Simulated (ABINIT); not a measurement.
## C: dielectric calculation (part 1 of 3)

C (P6₃/mmc, 4 atoms in the cell), computed with Kohn-Sham DFT of a periodic cell, PBE, PseudoDojo NC SR PBE v0.4.1 standard, no spin polarisation (ABINIT 10.8.3).

The structure derives from an entry of the Crystallography Open Database.

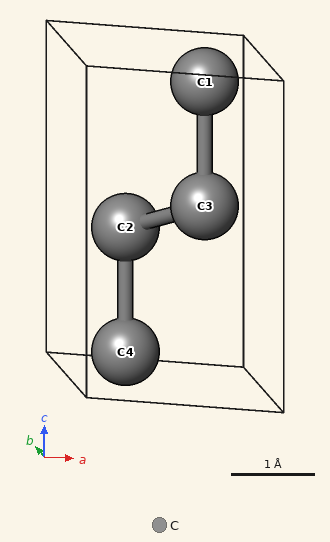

The structure as given in the input (ball-and-stick view of the cell of the calculation, seen slightly off an axis; atoms are numbered from 1 in the order of the input). An atom can appear more than once, as a periodic image.

### Summary

| quantity | value |
| --- | --- |
| outcome | converged |
| space group (tolerance 0.01 Å) | P6₃/mmc (194) |
| electrons treated | 16 |
| free energy | −654.8553 eV |
| Fermi energy | 10.388 eV |
| pressure | −2.67 GPa |
| largest force (length of the vector) | 0.043 eV/Å |
| ε∞ (xx, yy, zz) | 5.66, 5.66, 5.75 |
| Born charges (mean of the diagonal) | all 4 C atoms (0.00 e) |
| hardware | 4 threads of Arm Neoverse V1, 24 GiB of memory available, shared host |

### Notes

Points of doubt noted for this run: cutoff too low for stress.

### Input
```
# Datasets
ndtset 3

# Pseudopotentials
pp_dirpath "./"
pseudos "C.upf"

# Structure
acell 3*1.0
rprim
     4.7660782589     0.0000000000     0.0000000000
    -2.3830391295     4.1275448487     0.0000000000
     0.0000000000     0.0000000000     7.7830260169
ntypat 1
znucl 6
natom 4
typat 1 1 1 1
xred
            2/3            1/3   0.9375000000
            1/3            2/3   0.4375000000
            2/3            1/3   0.5625000000
            1/3            2/3   0.0625000000

# Plane-wave basis
ecut 843.552974 eV

# k points
ngkpt 8 8 4
nshiftk 1
shiftk 0.0 0.0 0.5

# Exchange and correlation
ixc 11

# Bands and occupations
nband 8
occopt 1

# SCF cycle
nstep 80
diemac 6.0

# Output
prteig 0
prtebands 0
prtwf 0
prtden 0
prtpot 0

# Dataset 1: ground state
kptopt1 1
tolvrs1 1.0e-15
prtwf1 1

# Dataset 2: derivatives of the wave functions by k
iscf2 -3
rfelfd2 2
rfdir2 1 1 1
getwfk2 1
kptopt2 2
nqpt2 1
qpt2 0.0 0.0 0.0
tolwfr2 1.0e-18
prtwf2 1

# Dataset 3: response at q = 0 to electric field
rfelfd3 3
rfdir3 1 1 1
getwfk3 1
getddk3 2
kptopt3 2
nqpt3 1
qpt3 0.0 0.0 0.0
tolvrs3 1.0e-9
```

### File mrgddb.in
```
merged_DDB
C
2
runo_DS1_DDB
runo_DS3_DDB
```

### File anaddb.abi
```
ddb_filepath "merged_DDB"
output_file "anaddb.abo"
outdata_prefix "ana"
asr 1
chneut 1
dipdip 1
dieflag 2
enunit 0
```

Command:
```bash
mpirun --bind-to none -np 4 abinit run.abi > log 2>&1
mrgddb < mrgddb.in > mrgddb.log 2>&1
anaddb anaddb.abi > anaddb.log 2>&1
```

### Log
```
.Version 10.8.3 of ABINIT
 DATASET    1 : space group P6_3/m m c (#194); Bravais hP (primitive hexag.)
================================================================================
 Values of the parameters that define the memory need for DATASET  1.
     intxc =       0    ionmov =       0      iscf =       7    lmnmax =       4
     lnmax =       4     mgfft =      40  mpssoang =       2    mqgrid =    3001
     natom =       4  nloc_mem =       1    nspden =       1   nspinor =       1
    nsppol =       1      nsym =      24    n1xccc =    2501    ntypat =       1
    occopt =       1   xclevel =       2
       mpw =        1277          nfft =       23040          nkpt =          20
================================================================================
================================================================================

 DATASET    2 : space group P6_3/m m c (#194); Bravais hP (primitive hexag.)
================================================================================
 Values of the parameters that define the memory need for DATASET  2 (RF).
     intxc =       0      iscf =      -3    lmnmax =       4     lnmax =       4
     mgfft =      40  mpssoang =       2    mqgrid =    3001     natom =       4
  nloc_mem =       1    nspden =       1   nspinor =       1    nsppol =       1
      nsym =      24    n1xccc =    2501    ntypat =       1    occopt =       1
   xclevel =       2
      nfft =       23040          nkpt =         128
================================================================================
================================================================================

 DATASET    3 : space group P6_3/m m c (#194); Bravais hP (primitive hexag.)
================================================================================
 Values of the parameters that define the memory need for DATASET  3 (RF).
     intxc =       0      iscf =       7    lmnmax =       4     lnmax =       4
     mgfft =      40  mpssoang =       2    mqgrid =    3001     natom =       4
  nloc_mem =       1    nspden =       1   nspinor =       1    nsppol =       1
      nsym =      24    n1xccc =    2501    ntypat =       1    occopt =       1
   xclevel =       2
      nfft =       23040          nkpt =         128
================================================================================
================================================================================

--------------------------------------------------------------------------------
------------- Echo of variables that govern the present computation ------------
--------------------------------------------------------------------------------
 -outvars: echo values of preprocessed input variables --------
            acell      1.0000000000E+00  1.0000000000E+00  1.0000000000E+00 Bohr
              amu      1.20110000E+01
           diemac      6.00000000E+00
             ecut      3.10000000E+01 Hartree
           getddk1          0
           getddk2          0
           getddk3          2
           getwfk1          0
           getwfk2          1
           getwfk3          1
             iscf1          7
             iscf2         -3
             iscf3          7
              ixc          11
           jdtset        1    2    3
                       outvar_i_n : Printing only first  50 k-points.
           kptopt1          1
           kptopt2          2
           kptopt3          2
         kptrlatt        8    0    0      0    8    0      0    0    4
          kptrlen      3.11321041E+01
            natom           4
            nband1          8
            nband2          8
            nband3          8
           ndtset           3
            ngfft          24      24      40
             nkpt1         20
             nkpt2        128
             nkpt3        128
             nqpt1          0
             nqpt2          1
             nqpt3          1
            nstep          80
             nsym          24
           ntypat           1
        optdriver1          0
        optdriver2          1
        optdriver3          1
           prtden           0
        prtebands           0
           prteig           0
            prtwf1          1
            prtwf2          1
            prtwf3          0
           rfelfd1          0
           rfelfd2          2
           rfelfd3          3
            rprim      4.7660782589E+00  0.0000000000E+00  0.0000000000E+00
                      -2.3830391295E+00  4.1275448487E+00  0.0000000000E+00
                       0.0000000000E+00  0.0000000000E+00  7.7830260169E+00
           shiftk      0.00000000E+00  0.00000000E+00  5.00000000E-01
          spgroup         194
           tolvrs1     1.00000000E-15
           tolvrs2     0.00000000E+00
           tolvrs3     1.00000000E-09
           tolwfr1     0.00000000E+00
           tolwfr2     1.00000000E-18
           tolwfr3     0.00000000E+00
            typat      1  1  1  1
                       outvars : Printing only first  50 k-points.
           xangst      1.2610499991E+00  7.2806755648E-01  3.8611874974E+00
                      -1.7639288479E-11  1.4561351130E+00  1.8018874988E+00
                       1.2610499991E+00  7.2806755648E-01  2.3167124984E+00
                      -1.7639288479E-11  1.4561351130E+00  2.5741249983E-01
            xcart      2.3830391294E+00  1.3758482829E+00  7.2965868908E+00
                      -3.3333424282E-11  2.7516965658E+00  3.4050738824E+00
                       2.3830391294E+00  1.3758482829E+00  4.3779521345E+00
                      -3.3333424282E-11  2.7516965658E+00  4.8643912606E-01
             xred      6.6666666667E-01  3.3333333333E-01  9.3750000000E-01
                       3.3333333333E-01  6.6666666667E-01  4.3750000000E-01
                       6.6666666667E-01  3.3333333333E-01  5.6250000000E-01
                       3.3333333333E-01  6.6666666667E-01  6.2500000000E-02
            znucl        6.00000

================================================================================

 chkinp: Checking input parameters for consistency, jdtset=   1.

 chkinp: Checking input parameters for consistency, jdtset=   2.

 chkinp: Checking input parameters for consistency, jdtset=   3.

================================================================================
== DATASET  1 ==================================================================

--- !DatasetInfo
iteration_state: {dtset: 1, }
dimensions: {natom: 4, nkpt: 20, mband: 8, nsppol: 1, nspinor: 1, nspden: 1, mpw: 1277, }
cutoff_energies: {ecut:  31.0, pawecutdg:  -1.0, }
electrons: {nelect:   1.60000000E+01, charge:   0.00000000E+00, occopt:   1.00000000E+00, tsmear:   1.00000000E-02, }
meta: {optdriver: 0, ionmov: 0, optcell: 0, iscf: 7, paral_kgb: 0, }
...

 Exchange-correlation functional for the present dataset will be:
  GGA: Perdew-Burke-Ernzerhof functional - ixc=11
  J.P.Perdew, K.Burke, M.Ernzerhof, PRL 77, 3865 (1996)

 Real(R)+Recip(G) space primitive vectors, cartesian coordinates (Bohr,Bohr^-1):
 R(1)=  4.7660783  0.0000000  0.0000000  G(1)=  0.2098161  0.1211374  0.0000000
 R(2)= -2.3830391  4.1275448  0.0000000  G(2)=  0.0000000  0.2422748  0.0000000
 R(3)=  0.0000000  0.0000000  7.7830260  G(3)=  0.0000000  0.0000000  0.1284847
 Unit cell volume ucvol=  1.5310926E+02 bohr^3
 Angles (23,13,12)=  9.00000000E+01  9.00000000E+01  1.20000000E+02 degrees

 getcut: wavevector=  0.0000  0.0000  0.0000  ngfft=  24  24  40
         ecut(hartree)=     31.000   => boxcut(ratio)=   2.00911

--- Pseudopotential description ------------------------------------------------
- pspini: atom type   1  psp file is ./C.upf
   6.00000   4.00000  171031                  znucl, zion, pspdat
12 -101130 1 -1 1248                          pspcod,pspxc,lmax,lloc,mmax
     nproj     2     2

   2.76061875E+02                                ecore*ucvol(ha*bohr**3)
--------------------------------------------------------------------------------

================================================================================

--- !BeginCycle
iteration_state: {dtset: 1, }
solver: {iscf: 7, nstep: 80, nline: 4, wfoptalg: 0, }
tolerances: {tolvrs: 1.00E-15, }
...

     iter   Etot(hartree)      deltaE(h)  residm     vres2
 ETOT  1  -24.041547992671    -2.404E+01 9.110E-02 4.145E+01
 ETOT  2  -24.065412192819    -2.386E-02 6.625E-05 2.728E-01
 ETOT  3  -24.065487285451    -7.509E-05 8.231E-06 3.246E-03
 ETOT  4  -24.065487755133    -4.697E-07 1.754E-07 6.097E-05
 ETOT  5  -24.065487763102    -7.970E-09 1.225E-08 1.053E-07
 ETOT  6  -24.065487763205    -1.023E-10 4.573E-10 5.573E-10
 ETOT  7  -24.065487763209    -3.908E-12 3.136E-11 4.040E-12
 ETOT  8  -24.065487763209    -2.416E-13 1.193E-12 6.842E-14
 ETOT  9  -24.065487763209    -9.592E-14 7.876E-14 1.517E-16

 At SCF step    9       vres2   =  1.52E-16 < tolvrs=  1.00E-15 =>converged.

 Cartesian components of stress tensor (hartree/bohr^3)
  sigma(1 1)=  3.72859511E-04  sigma(3 2)=  0.00000000E+00
  sigma(2 2)=  3.72859511E-04  sigma(3 1)=  0.00000000E+00
  sigma(3 3)= -4.73071273E-04  sigma(2 1)=  1.47170432E-13

--- !ResultsGS
iteration_state: {dtset: 1, }
comment   : Summary of ground state results
lattice_vectors:
- [  4.7660783,   0.0000000,   0.0000000, ]
- [ -2.3830391,   4.1275448,   0.0000000, ]
- [  0.0000000,   0.0000000,   7.7830260, ]
lattice_lengths: [   4.76608,    4.76608,    7.78303, ]
lattice_angles: [ 90.000,  90.000, 120.000, ] # degrees, (23, 13, 12)
lattice_volume:   1.5310926E+02
convergence: {deltae: -9.592E-14, res2:  1.517E-16, residm:  7.876E-14, diffor: null, }
etotal    :  -2.40654878E+01
entropy   :   0.00000000E+00
fermie    :   3.81765547E-01
cartesian_stress_tensor: # hartree/bohr^3
- [  3.72859511E-04,   1.47170432E-13,   0.00000000E+00, ]
- [  1.47170432E-13,   3.72859511E-04,   0.00000000E+00, ]
- [  0.00000000E+00,   0.00000000E+00,  -4.73071273E-04, ]
pressure_GPa:  -2.6739E+00
xred      :
- [  6.6667E-01,   3.3333E-01,   9.3750E-01,  C]
- [  3.3333E-01,   6.6667E-01,   4.3750E-01,  C]
- [  6.6667E-01,   3.3333E-01,   5.6250E-01,  C]
- [  3.3333E-01,   6.6667E-01,   6.2500E-02,  C]
cartesian_forces: # hartree/bohr
- [ -2.82480173E-28,  -3.26180008E-29,  -8.38055621E-04, ]
- [  1.69488104E-28,   2.28326006E-28,  -8.38055621E-04, ]
- [  5.64960346E-29,  -3.58798009E-28,   8.38055621E-04, ]
- [  5.64960346E-29,   1.63090004E-28,   8.38055621E-04, ]
force_length_stats: {min:   8.38055621E-04, max:   8.38055621E-04, mean:   8.38055621E-04, }
...

 Integrated electronic density in atomic spheres:
 ------------------------------------------------
 Atom  Sphere_radius  Integrated_density
    1        2.00000          4.66627315
    2        2.00000          4.66627315
    3        2.00000          4.66627315
    4        2.00000          4.66627315
================================================================================

 ----iterations are completed or convergence reached----

 Mean square residual over all n,k,spin=   57.979E-17; max=  78.762E-15
 reduced coordinates (array xred) for    4 atoms
       0.666666666667      0.333333333333      0.937500000000
       0.333333333333      0.666666666667      0.437500000000
       0.666666666667      0.333333333333      0.562500000000
       0.333333333333      0.666666666667      0.062500000000
 rms dE/dt=  3.7658E-03; max dE/dt=  6.5226E-03; dE/dt below (all hartree)
    1       0.000000000000     -0.000000000000      0.006522608706
    2      -0.000000000000     -0.000000000000      0.006522608706
    3      -0.000000000000      0.000000000000     -0.006522608706
    4      -0.000000000000     -0.000000000000     -0.006522608706

 cartesian coordinates (angstrom) at end:
    1      1.26104999913073     0.72806755647677     3.86118749738861
    2     -0.00000000001764     1.45613511295355     1.80188749878135
    3      1.26104999913073     0.72806755647677     2.31671249843317
    4     -0.00000000001764     1.45613511295355     0.25741249982591

 cartesian forces (hartree/bohr) at end:
    1     -0.00000000000000    -0.00000000000000    -0.00083805562150
    2      0.00000000000000     0.00000000000000    -0.00083805562150
    3      0.00000000000000    -0.00000000000000     0.00083805562150
    4      0.00000000000000     0.00000000000000     0.00083805562150
 frms,max,avg= 4.8385164E-04 8.3805562E-04   0.000E+00  0.000E+00  0.000E+00 h/b

 cartesian forces (eV/Angstrom) at end:
    1     -0.00000000000000    -0.00000000000000    -0.04309455274667
    2      0.00000000000000     0.00000000000000    -0.04309455274667
    3      0.00000000000000    -0.00000000000000     0.04309455274667
    4      0.00000000000000     0.00000000000000     0.04309455274667
 frms,max,avg= 2.4880652E-02 4.3094553E-02   0.000E+00  0.000E+00  0.000E+00 e/A
 length scales=  1.000000000000  1.000000000000  1.000000000000 bohr
              =  0.529177210544  0.529177210544  0.529177210544 angstroms
 Fermi (or HOMO) energy (hartree) =   0.38177   Average Vxc (hartree)=  -0.49341
 Eigenvalues (hartree) for nkpt=  20  k points:
 kpt#   1, nband=  8, wtk=  0.00781, kpt=  0.0000  0.0000  0.1250 (reduced coord)
  -0.40836   -0.22712   -0.07871    0.27176    0.27176    0.34872    0.38177    0.38177
 prteigrs : prtvol=0 or 1, do not print more k-points.

--- !EnergyTerms
iteration_state     : {dtset: 1, }
comment             : Components of total free energy in Hartree
kinetic             :  1.69237829823027E+01
hartree             :  1.96656436838499E+00
xc                  : -8.67988508977038E+00
Ewald energy        : -2.55367483187141E+01
psp_core            :  1.80303842086055E+00
local_psp           : -9.43339197915270E+00
non_local_psp       : -1.10884814712012E+00
total_energy        : -2.40654877632090E+01
total_energy_eV     : -6.54855282722611E+02
band_energy         :  7.73793437005753E-01
...

 Cartesian components of stress tensor (hartree/bohr^3)
  sigma(1 1)=  3.72859511E-04  sigma(3 2)=  0.00000000E+00
  sigma(2 2)=  3.72859511E-04  sigma(3 1)=  0.00000000E+00
  sigma(3 3)= -4.73071273E-04  sigma(2 1)=  1.47170432E-13

-Cartesian components of stress tensor (GPa)         [Pressure= -2.6739E+00 GPa]
- sigma(1 1)=  1.09699055E+01  sigma(3 2)=  0.00000000E+00
- sigma(2 2)=  1.09699055E+01  sigma(3 1)=  0.00000000E+00
- sigma(3 3)= -1.39182374E+01  sigma(2 1)=  4.32990360E-09

================================================================================
== DATASET  2 ==================================================================

--- !DatasetInfo
iteration_state: {dtset: 2, }
dimensions: {natom: 4, nkpt: 128, mband: 8, nsppol: 1, nspinor: 1, nspden: 1, mpw: 1277, }
cutoff_energies: {ecut:  31.0, pawecutdg:  -1.0, }
electrons: {nelect:   1.60000000E+01, charge:   0.00000000E+00, occopt:   1.00000000E+00, tsmear:   1.00000000E-02, }
meta: {optdriver: 1, rfelfd: 2, }
...

 mkfilename : getwfk/=0, take file _WFK from output of DATASET   1.

 Exchange-correlation functional for the present dataset will be:
  GGA: Perdew-Burke-Ernzerhof functional - ixc=11
  J.P.Perdew, K.Burke, M.Ernzerhof, PRL 77, 3865 (1996)

 Real(R)+Recip(G) space primitive vectors, cartesian coordinates (Bohr,Bohr^-1):
 R(1)=  4.7660783  0.0000000  0.0000000  G(1)=  0.2098161  0.1211374  0.0000000
 R(2)= -2.3830391  4.1275448  0.0000000  G(2)=  0.0000000  0.2422748  0.0000000
 R(3)=  0.0000000  0.0000000  7.7830260  G(3)=  0.0000000  0.0000000  0.1284847
 Unit cell volume ucvol=  1.5310926E+02 bohr^3
 Angles (23,13,12)=  9.00000000E+01  9.00000000E+01  1.20000000E+02 degrees
 setup1 : take into account q-point for computing boxcut.

 getcut: wavevector=  0.0000  0.0000  0.0000  ngfft=  24  24  40
         ecut(hartree)=     31.000   => boxcut(ratio)=   2.00911
--------------------------------------------------------------------------------

 ==>  initialize data related to q vector <==
```
